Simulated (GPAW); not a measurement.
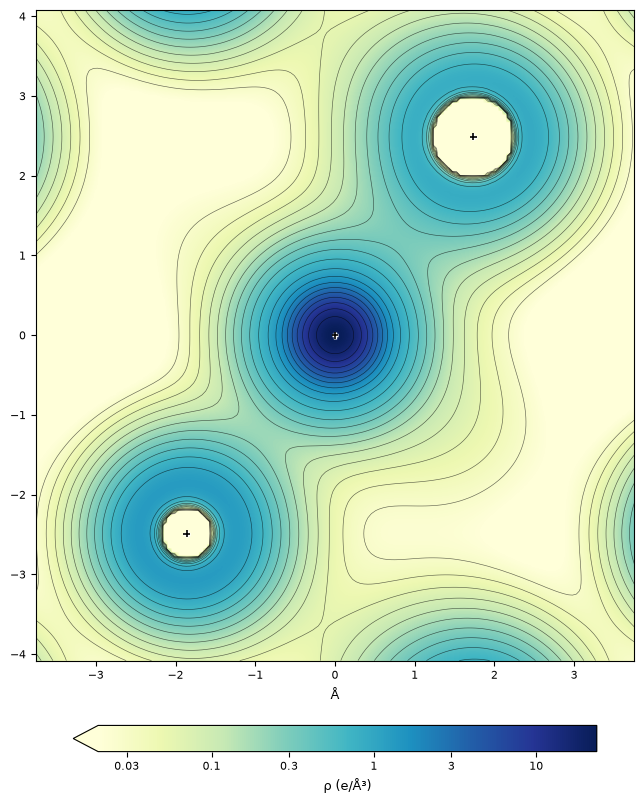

The valence charge density (pseudo) on a plane through atoms (crosses mark nuclei in the plane).

Computed with GPAW 26.7.0, Kohn-Sham DFT of a periodic cell, PBEsol, PAW data sets made by gpaw-setup for the functional.

Candidates:
A. Ta2N, a = 3.11 Å, b = 3.11 Å, c = 4.87 Å, α = 90.00°, β = 90.00°, γ = 120.00°. Space group P-3m1; a cell that goes back to a database of computed crystals (as listed there, or changed since), not necessarily the ambient phase; computed pressure about −9 GPa in this cell.
B. TlBiTe2, a = 4.53 Å, b = 4.53 Å, c = 23.12 Å, α = 90.00°, β = 90.00°, γ = 120.00°. Space group R-3m; not relaxed (largest force 0.8 eV/Å); computed pressure about −2 GPa in this cell.
C. BiTeBr, a = 4.31 Å, b = 4.31 Å, c = 6.81 Å, α = 90.00°, β = 90.00°, γ = 120.00°. Space group P3m1; a cell that goes back to a database of computed crystals (as listed there, or changed since), not necessarily the ambient phase.

Question: Which system is this?

Answer: Candidate C: BiTeBr on the (110) plane of the conventional cell, which holds Bi, Te and Br. Bi–Te (3.03 Å): ρ at the midpoint is about 0.31 e/Å³. Bi–Br (3.11 Å): ρ is about 0.2 e/Å³ halfway.

Run times: 3 timed runs behind this (PBEsol single point; inputs of 3 to 4 atoms) took 58 s to 5.7 min of wall time each, on one thread of Arm Neoverse V1 or Arm Neoverse V2. The hosts were shared, so the times are rough.
